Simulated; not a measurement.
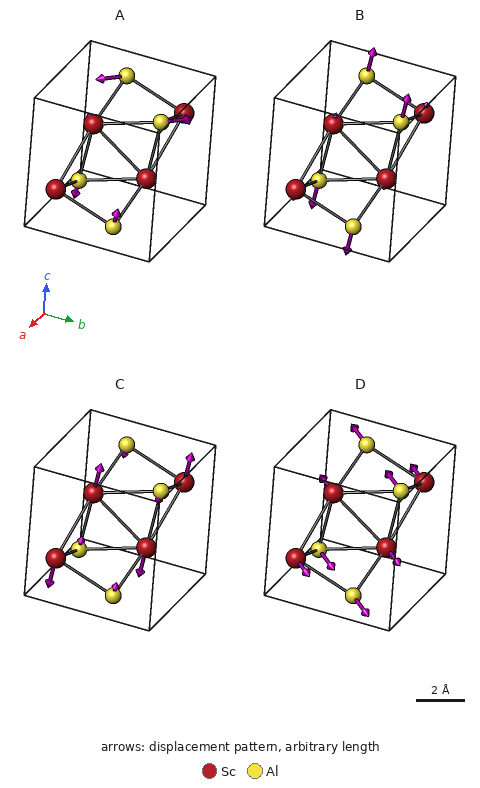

Four modes of crystalline ScAl at the zone centre of a doubled cell, in no order (one member of each degenerate set). Displacements are drawn as purple arrows; their common scale and sign are arbitrary. Style: ball-and-stick. Shown: the cell of the calculation, from a free direction.

The calculation used DFT PBEsol, scalar-relativistic, plane waves, PAW. Settings: plane-wave cutoff 420 eV; k-point mesh 10 × 10 × 10; occupations gaussian; smearing width 0.15 eV; no spin polarisation.

Question: Order them from the lowest to the highest frequency (imaginary ones first).

Answer: D (150 cm⁻¹), C (179 cm⁻¹), B (294 cm⁻¹), A (335 cm⁻¹). D, non-degenerate: All motion is along [1 1 0] of the drawn cell; atoms of one kind move against one another, with no net shift of any sublattice; the kinetic energy is shared as Sc 52 %, Al 48 %. C, non-degenerate: All motion is roughly along [1 1 3] of the drawn cell; atoms of one kind move against one another, with no net shift of any sublattice; the kinetic energy is shared as Sc 93 %, Al 7 %. B, non-degenerate: All motion is roughly along [1 1 3] of the drawn cell; atoms of one kind move against one another, with no net shift of any sublattice; the kinetic energy is shared as Al 93 %, Sc 7 %. A, doubly degenerate: Atoms of one kind move against one another, with no net shift of any sublattice; the kinetic energy is shared as Al 94 %, Sc 6 %. The crystal is metallic in this run.

Cost: the PBEsol phonon run behind this took 5.7 min of wall time on 2 threads of Intel Xeon 6975P-C (Granite Rapids), with a peak memory of 2.5 GiB. Launch command: `dft run input.yaml --threads 2 --pin off --max-ram 5120MiB --backend cpu --events-out ev --progress --plain --runs-dir out`. The host was shared with other jobs. The program was a development build.
